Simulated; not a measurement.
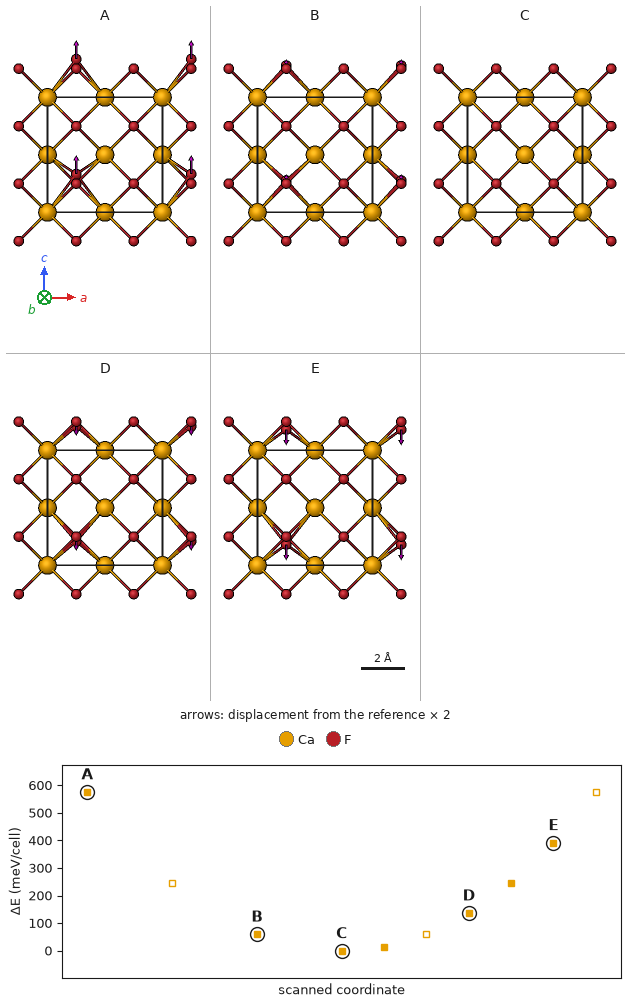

Frames of a one-coordinate scan of a crystal of CaF2 (Fm-3m). Hollow markers are points alike by symmetry, not computed again. The picture is a ball-and-stick view of the cell of the calculation, seen along the b axis. Purple arrows: displacements from the reference.

Level of theory: DFT r2SCAN, scalar-relativistic, plane waves, PAW. (plane-wave cutoff 500 eV; k-point mesh 4 × 4 × 4; occupations gaussian; smearing width 0.05 eV; no spin polarisation). Energies (free energies at the smearing named) are counted from the relaxed crystal.

### What is being scanned?

An F atom (one in each cell of 12 atoms) is moved towards the nearest copy of atom 10 (F) at 2.719 Å, all else fixed. In the frames the displacement is −0.45 Å (A), −0.15 Å (B), 0.00 Å (C), 0.225 Å (D), 0.375 Å (E). The lowest computed point lies at the displacement 0.00 Å (0 meV/cell). The end points stand at 576 meV/cell (−0.45 Å) and 576 meV/cell (0.45 Å). A fit over the points gives a curvature at zero of about 5.4 eV/Å². The well is symmetric. At the highest point the shortest interatomic distance is 2.13 Å, against 2.35 Å in the reference. The distortion takes the space group from Fm-3m to Cmm2.

Time and hardware: 7 of the runs behind this (r2SCAN single point; inputs of 12 atoms) took 11 to 35 s of wall time each (median 34 s), on one thread of Arm Neoverse V2. Launch command: `dft run input.yaml --threads 1 --pin off --max-ram 2560MiB --backend cpu --events-out ev --progress --plain --runs-dir out`. The hosts were shared with other jobs. The program was a development build.
